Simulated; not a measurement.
Read the following structure.

```xyz
8
Lattice="-3.4551 0.0000 0.0000 -1.7276 -2.9922 0.0000 0.0000 0.0000 17.2486" Properties=species:S:1:pos:R:3 pbc="T T T"
In   -1.7276   -2.9922    7.0124
In   -1.7276   -0.9974    9.9312
In   -1.7276   -0.9974    4.0913
Ga   -1.7276   -2.9922   12.6025
N    -1.7276   -2.9922   10.6751
N    -1.7276   -2.9922    4.8541
N    -1.7276   -0.9974   13.1573
N    -1.7276   -0.9974    7.7727
```

Question: Characterise the structure given above.

Answer: Its composition is In3GaN4. Cell content 3 In, 1 Ga, 4 N; Z = 1. The coordination shell of Ga holds four N in a distorted tetrahedral arrangement at 1.93 to 2.07 Å. In takes three kinds of site: one a cell with four N in a tetrahedral arrangement at 2.13 to 2.16 Å; one a cell with four N in a tetrahedral arrangement at 2.13 to 2.16 Å; one a cell with three N in a trigonal pyramidal arrangement at 2.14 Å. By contacts within bonding range, the coordination numbers are N 3 to 4 (mean 3.8). The contacts within bonding distance build In3GaN4 layers parallel to (001).

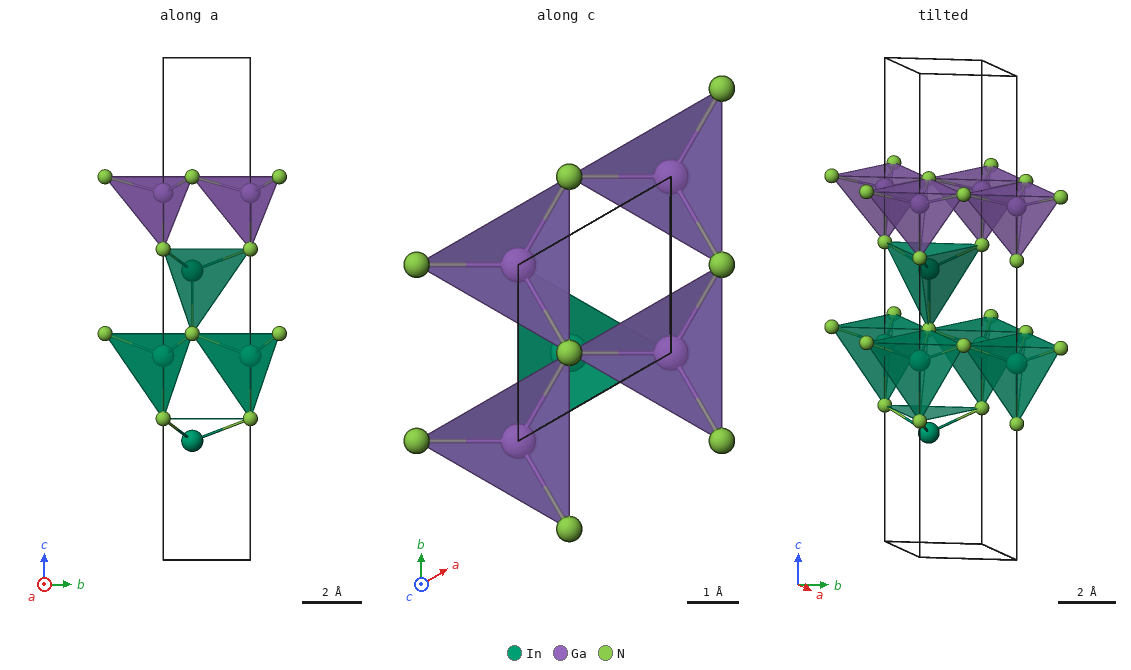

Polyhedral drawing of the structure, looking along the a axis, along the c axis and slightly off an axis. The lines enclose the simulation cell; boundary atoms appear with their images. Some neighbours outside the box are added.

Provenance: a structure listed in the Materials Project. The crystal was then opened or pressed together across a cut. An electronic-structure calculation with the program was run on it.

At this level of theory the run's own cell isn't at rest (forces up to 2.0 eV/Å), so its distances can differ from those at equilibrium, the more so the softer the solid.

The r2SCAN single point behind this (8 atoms in its input) needed 25 s of wall time on 2 threads of Intel Xeon 6975P-C (Granite Rapids), with a peak memory of 0.95 GiB. Command: `dft run input.yaml --threads 2 --pin off --max-ram 5120MiB --backend cpu --events-out ev --progress --plain --runs-dir out`. The host was shared, and the program was a development build.
